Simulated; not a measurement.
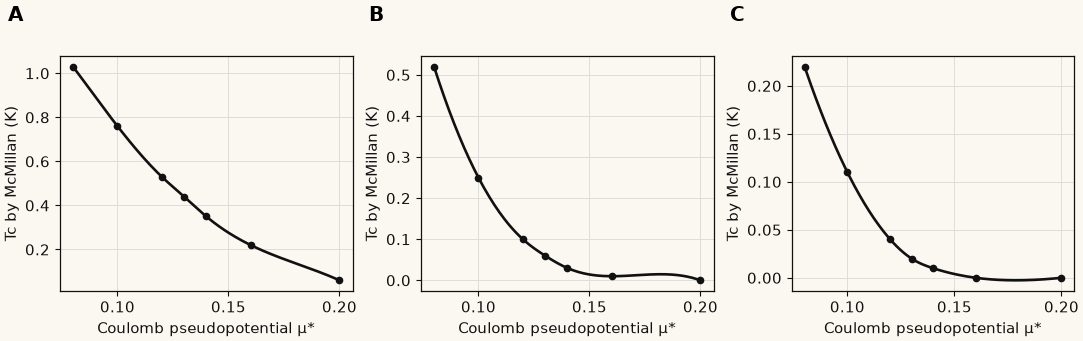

Each panel shows the Tc by McMillan against Coulomb pseudopotential μ* for one of these solids: ScAg, Pm-3m (No. 221), 20.3 Å³/atom; SrN₂, I4/mmm (No. 139), 15.5 Å³/atom; YAu, Pm-3m (No. 221), 23.5 Å³/atom.

Calculation: plane-wave density functional theory, PAW datasets, Methfessel-Paxton smearing 0.2 eV: electron-phonon coupling from a displaced supercell and closed forms of the transition temperature against the Coulomb pseudopotential; spin fluctuations left out. Level: PBE, no spin polarisation.

**Which panel belongs to which solid?**

A is YAu (Tc by McMillan from 0.06 K to 1.03 K); B is SrN₂ (Tc by McMillan from 0.00 K to 0.52 K); C is ScAg (Tc by McMillan from 0.00 K to 0.22 K).

For ScAg, limits of the calculation: not converged in the fine mesh; small supercell, couplings not converged in it.

For SrN₂, limits of the calculation: not converged in the fine mesh; small supercell, couplings not converged in it.

For YAu, limits of the calculation: no spin-orbit coupling, which matters for these elements; not converged in the fine mesh; small supercell, couplings not converged in it.

Timing: 3 timed runs behind this (PBE phonon) took 43 s to 4.1 min of wall time each, on 8 threads of Arm Neoverse V2 or Intel Xeon Platinum 8259CL (Skylake/Cascade Lake). Launch command: `dft run input.yaml --threads 8 --pin off --max-ram 15360MiB --backend cpu --events-out ev --progress --plain --runs-dir out`. The hosts were shared with other jobs. The program was a development build.
